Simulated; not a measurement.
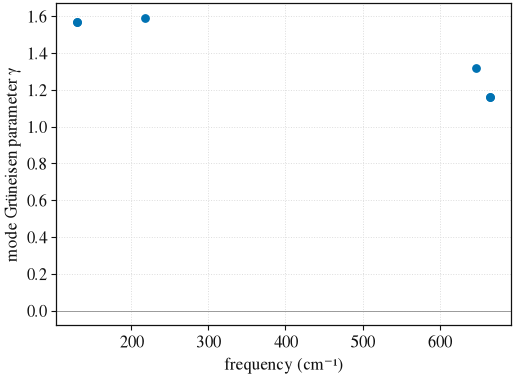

The figure shows the mode Grüneisen parameters against frequency for Ta₂C, space group P-3m1 (No. 164).

The given structure:
```xyz
3
Lattice="3.0959 0.0000 0.0000 -1.5479 2.6811 0.0000 0.0000 0.0000 4.9202" Properties=species:S:1:pos:R:3 pbc="T T T"
Ta    0.0000    1.7874    1.2440
Ta    1.5479    0.8937    3.6762
C     0.0000    0.0000    0.0000
```

Computed with an electronic-structure code: mode Grüneisen parameters, minus d ln(frequency) over d ln(volume), from cells at 0.98 and 1.02 times the rest volume with shape and atoms relaxed, modes matched by rank; plane waves with PAW datasets, Γ-centred k mesh. Level: PBEsol, no spin polarisation.

wave cutoff 420 eV; k mesh 18×18×8; occupations Fermi–Dirac; smearing width 0.15 eV; phonon method linear response; q mesh 1×1×1.

### What range do the mode Grüneisen parameters cover, and does any mode soften under pressure?

They run from 1.16 to 1.59; none is negative, so every mode shown stiffens under compression.

Caveats: metal sensitive to the k mesh.

Cost: 6 timed runs behind this took 37 s to 5.8 min of wall time each (median 2.2 min), on one thread of AMD EPYC 7R43 (Zen 3) or Intel Xeon Platinum 8488C (Sapphire Rapids). The hosts were shared, and the program was a development build.
